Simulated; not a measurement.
# Hg2TeSe: what the electrons do

Space group R3m. No gap opens at this level; semilocal functionals can close small gaps. The cell comes from a database of computed structures, not from a measurement.

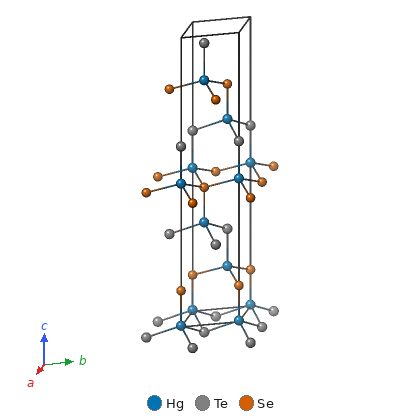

The conventional cell.

```yaml
crystal:
  lattice:
    - [4.52117, 0.00000, 0.00000]
    - [-2.26058, 3.91544, 0.00000]
    - [0.00000, 0.00000, 22.11154]
  atoms:
    - { symbol: Hg, position: [0.00000, 0.00000, 0.00442] }
    - { symbol: Hg, position: [0.66667, 0.33333, 0.33775] }
    - { symbol: Hg, position: [0.33333, 0.66667, 0.67109] }
    - { symbol: Hg, position: [0.33333, 0.66667, 0.16250] }
    - { symbol: Hg, position: [0.00000, 0.00000, 0.49583] }
    - { symbol: Hg, position: [0.66667, 0.33333, 0.82916] }
    - { symbol: Te, position: [0.33333, 0.66667, 0.29102] }
    - { symbol: Te, position: [0.00000, 0.00000, 0.62435] }
    - { symbol: Te, position: [0.66667, 0.33333, 0.95768] }
    - { symbol: Se, position: [0.00000, 0.00000, 0.12540] }
    - { symbol: Se, position: [0.66667, 0.33333, 0.45873] }
    - { symbol: Se, position: [0.33333, 0.66667, 0.79207] }
```

Theory: DFT PBE, scalar-relativistic, plane waves, PAW.

Core electrons are frozen (PAW), so the maps are meaningful between the atoms, not at the nuclei.

Part 1: Bonding charge

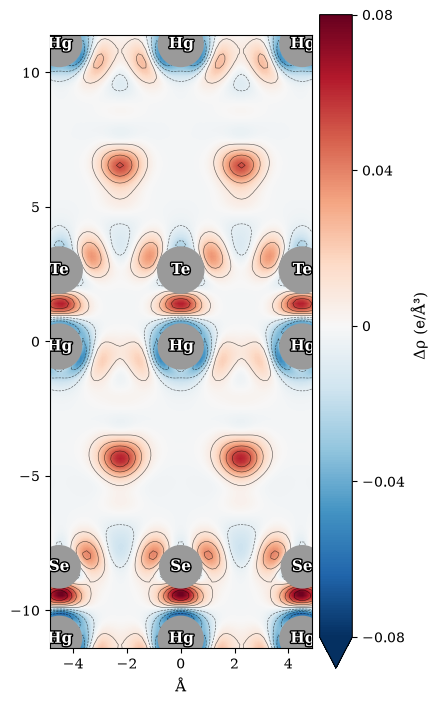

Density of the crystal less the sum of free-atom densities: a map on the (100) plane of the conventional cell, with grey discs over the atomic cores. Cores are masked to 0.9 Å (Hg), 0.9 Å (Te) and 0.8 Å (Se).

Describe the bonding charge.

Answer. Hg–Se (2.68 Å): Δρ is +0.05 e/Å³ at the midpoint.
- Hg–Te (2.81 Å): Δρ is +0.06 e/Å³ at the midpoint.
- Over the whole cell, outside the masked cores, the largest gain, 0.08 e/Å³, lies 1.0 Å from a selenium nucleus and 1.7 Å from a mercury one, and the largest loss lies at the edge of the masked core of Hg.
- The rearranged charge, half the integral of |Δρ|, is about 0.17 e an atom.
- Bader charges: Hg +0.16 to +0.31, Te −0.10 and Se −0.38 e.

Part 2: States by energy

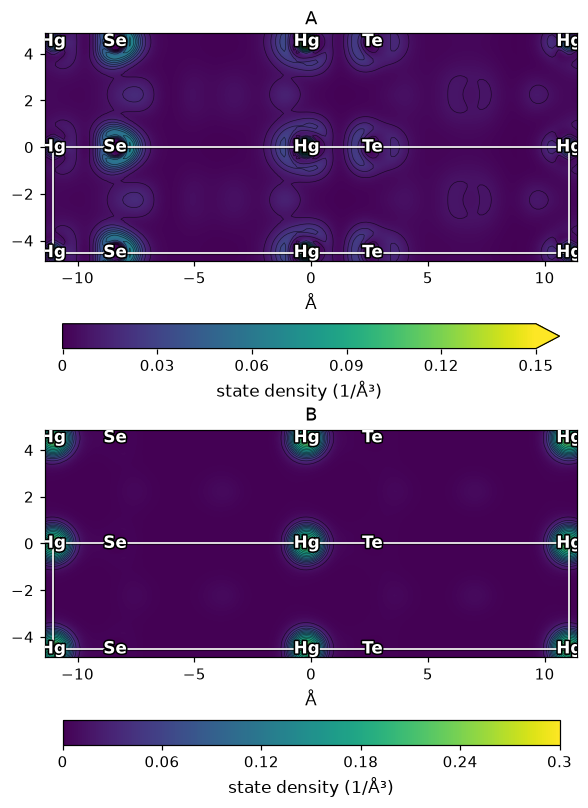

Hg2TeSe: densities of the states in two energy windows, on the (11̄0) plane of the conventional cell.

The windows, about the Fermi level, are −7.1 to −6.0 eV and 0.0 to +1.2 eV. Which panel shows which?

Answer. Panel A: 0.0 to +1.2 eV, the empty states just over the Fermi level, mainly Hg 6s (40 %), Se 4p (30 %) and Te 5p (20 %).
Panel B: −7.1 to −6.0 eV, a separate group of bands, mainly Hg 5d (95 %).
The characters are Löwdin shares on a minimal set of atomic orbitals.

Part 3: Change of volume

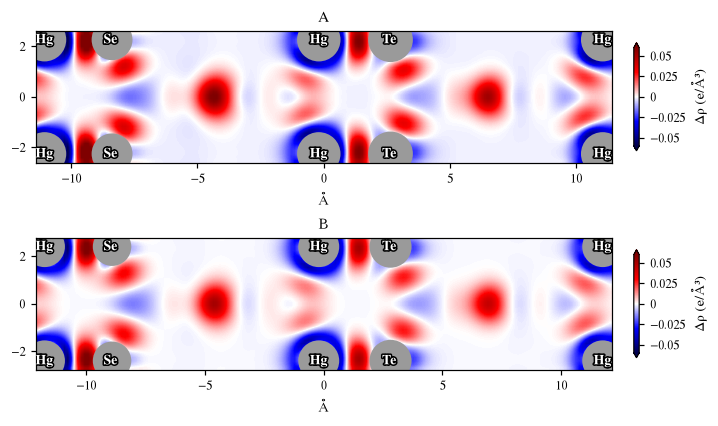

Hg2TeSe: deformation density on the (11̄0) plane of the conventional cell at two volumes, with the same fractional coordinates and one colour scale. Grey discs cover the cores.

Which panel is the larger cell, by how much, and what changes?

Answer. B is the larger cell: B has 120 % of the volume of A.
- From A to B, Hg–Se goes from 2.68 to 2.84 Å, and Δρ at its midpoint from +0.053 to +0.045 e/Å³.
- From A to B, Hg–Te goes from 2.81 to 2.98 Å, and Δρ at its midpoint from +0.06 to +0.05 e/Å³.
- The pressure is 1.4 GPa in A and −3.9 GPa in B.
- Bader charges in A: Hg +0.16 to +0.31, Te −0.10 and Se −0.38 e; in B: Hg +0.22 to +0.33, Te −0.16 and Se −0.40 e.
- The rearranged charge is 0.17 e an atom in A and 0.17 e in B.

Part 4: Moving an atom

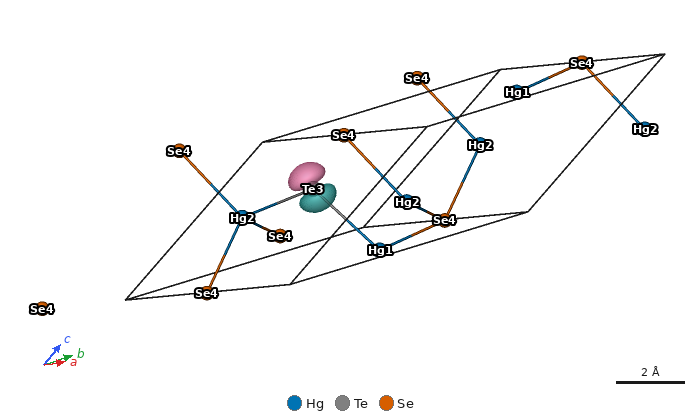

Hg2TeSe: one atom of the 4-atom cell (and its periodic copies) was moved a little. Density after less density before, teal at +0.8 and pink at −0.8 e/Å³, seen at an oblique angle; cell a = 7.82 Å, b = 7.82 Å, c = 7.82 Å, α = 33.61°, β = 33.61°, γ = 33.61°. The lobes lie largely inside the PAW sphere, where the density is a smoothed one.

Find the displaced atom and its direction.

Answer. Te3 moved towards the teal lobe, down and to the right in the picture. In the run the shift was 0.10 Å along [1 1 −2] in the axes of the cell drawn.

What restoring force does the calculation give for this move?

Answer. The force on it changes by 0.52 eV/Å along the move, against it: a stiffness of about 5.2 eV/Å² for this sublattice shift.

Part 5: Doping

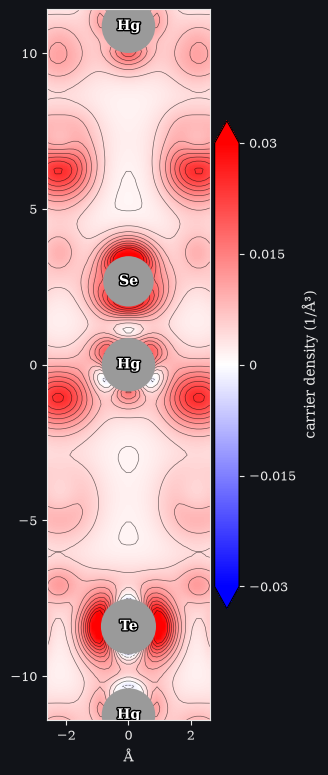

Where the hole sits when 0.2 electron is taken from the 4-atom cell of the calculation (uniform compensating background, atoms fixed); the change of density for each carrier, counted positive where the carrier is: a map on the (100) plane of the conventional cell, with grey discs over the atomic cores. Cores are masked to 0.9 Å (Hg), 0.9 Å (Te) and 0.8 Å (Se).

Where does the doped charge go?

Answer. Summed over atomic cells sized by the Bader volumes, the hole divides as Te about 40 %, Hg about 35 % and Se about 25 %; the most favoured element is Te, which fills 30 % of the volume.
- Over the whole cell, outside the cores, it is densest 1.0 Å from a tellurium nucleus.
- The counter-flow of charge adds up to under 0.1 e for each carrier.
- These are shares of the net change, screening included; the states that take the carrier can be more concentrated.

Part 6: Putting it together

The two pressures give a mean stiffness −ΔP/Δln V of about 29 GPa over this range, with the atoms held at their fractional positions.

Run times: 69 s (base cell), 31 s (state densities), 85 s (scaled cell), 120 s (moved atom) and 61 s (hole), on 1 thread of Intel(R) Xeon(R) Platinum 8375C CPU @ 2.90GHz (Ice Lake), on a shared host.
